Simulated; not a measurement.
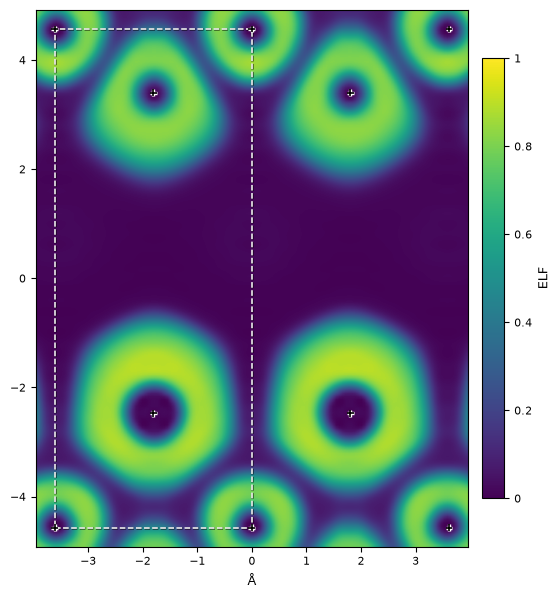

The electron localisation function on a plane through atoms (crosses mark nuclei in the plane).

The calculation used DFT, r2SCAN, plane waves, PAW.

Candidates:
A. TlS (slab), a = 4.00 Å, b = 3.95 Å, c = 33.65 Å, α = 90.00°, β = 90.00°, γ = 118.71°. Started from the GaSe-type monolayer prototype, which need not be the ambient phase; changed on purpose from its base cell (shear xy strain +3.0%).
B. ZrBrN, a = 3.61 Å, b = 4.10 Å, c = 9.13 Å, α = 90.00°, β = 90.00°, γ = 90.00°. Space group Pmmn; started from the measured structure prototype, which need not be the ambient phase; changed on purpose from its base cell (uniaxial z strain +5.0%).

Which system is this?

Answer. Candidate B: ZrBrN on the (010) plane of the conventional cell, which holds Zr, Br and N. Zr–N (2.15 Å): the ELF peaks at about 0.80 in the valence shell of N, 0.6 Å from its nucleus, and drops to about 0.25 between the two atoms: no shared electron pair shows on this line. Zr–Br (2.77 Å): the ELF is about 0.40 at the midpoint.

Cost: of two timed runs behind this (r2SCAN single point; inputs of 4 to 6 atoms), the shorter took 24 s of wall time and the longer 1.9 min, on 4 threads of Intel Xeon at 2.5 GHz (Skylake/Cascade Lake). The hosts were shared, and the program was a development build.
